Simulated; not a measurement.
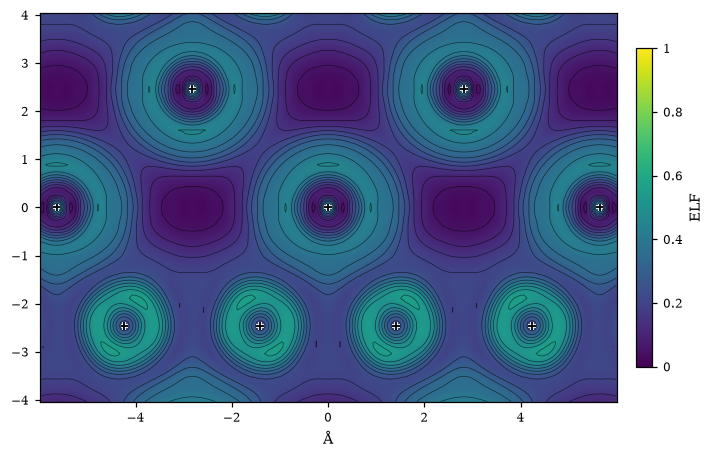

The ELF on a plane through atoms (crosses mark nuclei in the plane).

The calculation used an electronic-structure code, DFT PBEsol, scalar-relativistic, plane waves, PAW.

Candidates:
A. Mg8HO8 (cell with a defect), a = 5.96 Å, b = 5.96 Å, c = 5.96 Å, α = 60.00°, β = 60.00°, γ = 60.00°. Spin-polarised.
B. BiPd, a = 4.25 Å, b = 4.25 Å, c = 5.64 Å, α = 90.00°, β = 90.00°, γ = 120.00°. Space group P6₃/mmc.
C. MgO, a = 4.21 Å, b = 4.21 Å, c = 4.21 Å, α = 90.00°, β = 90.00°, γ = 90.00°. Space group Fm-3m; a cell that goes back to a database of computed crystals (as listed there, or changed since), not necessarily the ambient phase.

Q: Which candidate gave the map?

A: Candidate B: BiPd on the (110) plane of the conventional cell, which holds Bi and Pd. Pd–Pd (2.82 Å): the ELF is about 0.20 at the midpoint (no localised pair shows between them). Bi–Pd (2.83 Å): the ELF is about 0.30 at the midpoint; no shared electron pair shows on this line.

Wall time of the runs: PBEsol relaxation (17 atoms), 21 s on 4 threads; PBEsol cell relaxation (2 runs, 2 to 4 atoms), 4.5 to 77 s each on 1 to 4 threads. They ran on various Arm Neoverse and Intel Xeon processors. This isn't a like-for-like benchmark. The hosts were shared, so the times are rough. The program was a development build.
